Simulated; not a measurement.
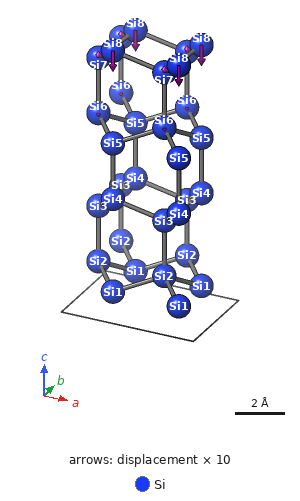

This is a constrained relaxation of a slab of composition Si (cut from the P6_3/mmc phase). The starting structure is drawn; purple arrows show the displacements, magnified 10 times.

Style: ball-and-stick. Shown: the 2 × 2 repeat of the cell, outlined in the plane, without the vacuum, slightly off an axis.

Case: clean slab, lower half held. The slab is the (0 0 1) face of Si. 4 atoms are held fixed.

Theory: DFT PBEsol, scalar-relativistic, plane waves, PAW.

Input file:
```yaml
crystal:
  lattice:
    - [3.8248883485, 0.0, 0.0]
    - [-1.9124441742, 3.3124504764, 0.0]
    - [0.0, 0.0, 27.2832821802]
  atoms:
    - { symbol: Si, position: [0.6666666667, 0.3333333333, 0.3115460942] }
    - { symbol: Si, position: [0.3333333333, 0.6666666667, 0.3407519222] }
    - { symbol: Si, position: [0.3333333333, 0.6666666667, 0.4274467554] }
    - { symbol: Si, position: [0.6666666667, 0.3333333333, 0.4566525834] }
    - { symbol: Si, position: [0.6666666667, 0.3333333333, 0.5433474166] }
    - { symbol: Si, position: [0.3333333333, 0.6666666667, 0.5725532446] }
    - { symbol: Si, position: [0.3333333333, 0.6666666667, 0.6592480778] }
    - { symbol: Si, position: [0.6666666667, 0.3333333333, 0.6884539058] }
basis:
  ecutwfc: 420
kpoints:
  mp_grid: { grid: [9, 9, 1] }
hamiltonian:
  xc: pbesol
scf:
  occupations: { method: gaussian, width: 0.05 }
output:
  forces: true
  eigenvalues: true
relax:
  adjacent_minimum: "off"
  f_tol: 0.03
  max_steps: 70
  constraints: [{ sites: [0, 1, 2, 3] }]
efield:
  axis: 3
  dipole_correction: true
  ramp_width: 0.04
```

Run as
```bash
dft run input.yaml --threads 2 --pin off --max-ram 5120MiB --backend cpu --events-out ev --progress --plain --runs-dir out
```

Describe the change and its energy.

Answer. After 2 accepted moves (3 points after the start) the energy has fallen by 38.6 meV per cell of the calculation. Largest force component left free by the constraints: 0.73 eV/Å at the start, 0.025 eV/Å at the end. 1 step only repeated the SCF at the same geometry. The largest move is that of Si8, 0.092 Å along the normal (−c). The cell stays as it was. Near-neighbour distances that change, for instance: Si6–Si7 2.365 → 2.413 Å, Si7–Si8 2.348 → 2.309 Å, Si4–Si5 2.365 → 2.360 Å, Si5–Si6 2.348 → 2.344 Å. Among the angles between lasting bonds that change: Si6–Si7–Si8 109.8° → 107.0°, Si8–Si7–Si8 109.1° → 111.8°.

Time and hardware: a run of the PBEsol relaxation behind this (8 atoms in its input) took 9.5 s (wall time) on 2 threads of Intel Xeon 6975P-C (Granite Rapids), with a peak memory of 0.57 GiB. The host was shared with other jobs. The program was a development build.
